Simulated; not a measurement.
System: TiO2, space group Pnma, 12 atoms in the cell. The cell is scaled at fixed shape and fractional positions. At 11.43 Å³/atom, a = 9.46 Å, b = 2.96 Å, c = 4.90 Å, α = 90.00°, β = 90.00°, γ = 90.00°. Method: PBE, built-in PAW, no spin polarisation, no spin-orbit coupling, 3×9×6 k mesh, 420 eV cutoff, Fermi-Dirac smearing of 0.05 eV.

At 11.43 Å³/atom the lowest conduction levels at the points plotted lie 2.53 eV (Γ) and 2.70 eV (Y) above the valence top at Γ.

How does each level move from 10.75 Å³/atom to 12.12 Å³/atom?

Γ falls by 0.33 eV and Y falls by 0.36 eV. Straight lines against ln V have slopes of −2.8 eV at Γ and −3.0 eV at Y. The lowest is the one at Γ, over the whole range.

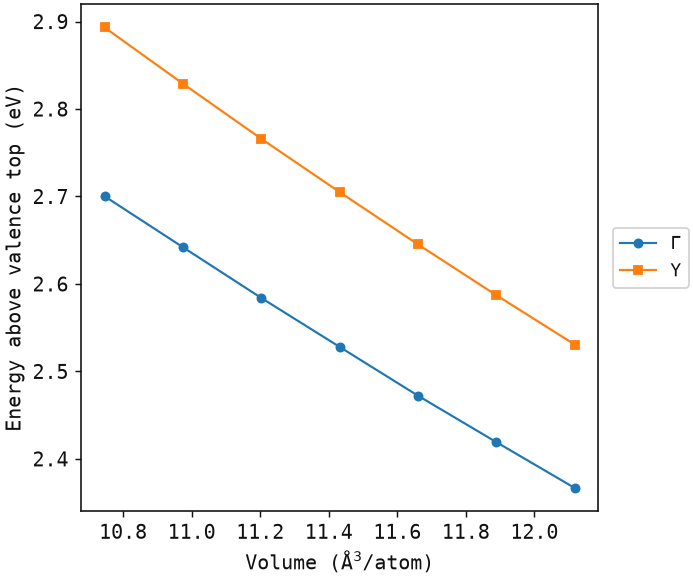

Lowest conduction level at each named k point, counted from the valence-band top at Γ. In reduced coordinates of the cell that was run, Y is (0, 0, 0.5).

| volume | Γ (eV) | Y (eV) |
| --- | --- | --- |
| 10.75 Å³/atom | 2.70 | 2.89 |
| 10.97 Å³/atom | 2.64 | 2.83 |
| 11.20 Å³/atom | 2.58 | 2.77 |
| 11.43 Å³/atom | 2.53 | 2.70 |
| 11.66 Å³/atom | 2.47 | 2.65 |
| 11.89 Å³/atom | 2.42 | 2.59 |
| 12.12 Å³/atom | 2.37 | 2.53 |

The smallest gap over all k points computed is 2.65, 2.59, 2.54, 2.48, 2.43, 2.38 and 2.33 eV in turn; it lies up to 0.05 eV under the lowest value plotted. LDA, GGA and most meta-GGA functionals understate gaps. The usual form of TiO2 is rutile or anatase. A mesh with an odd division misses points of the zone boundary, where a smaller gap can lie.

Run times: 7 timed runs behind this (PBE single point; inputs of 12 atoms) took 5.2 to 9.5 s of wall time each (median 5.5 s), on 4 threads of Arm Neoverse V1. Launch command: `dft run input.yaml --threads 4 --pin off --max-ram 11264MiB --backend cpu --events-out ev --progress --plain --runs-dir out`. The hosts were shared, so the times are rough. The program was a development build.
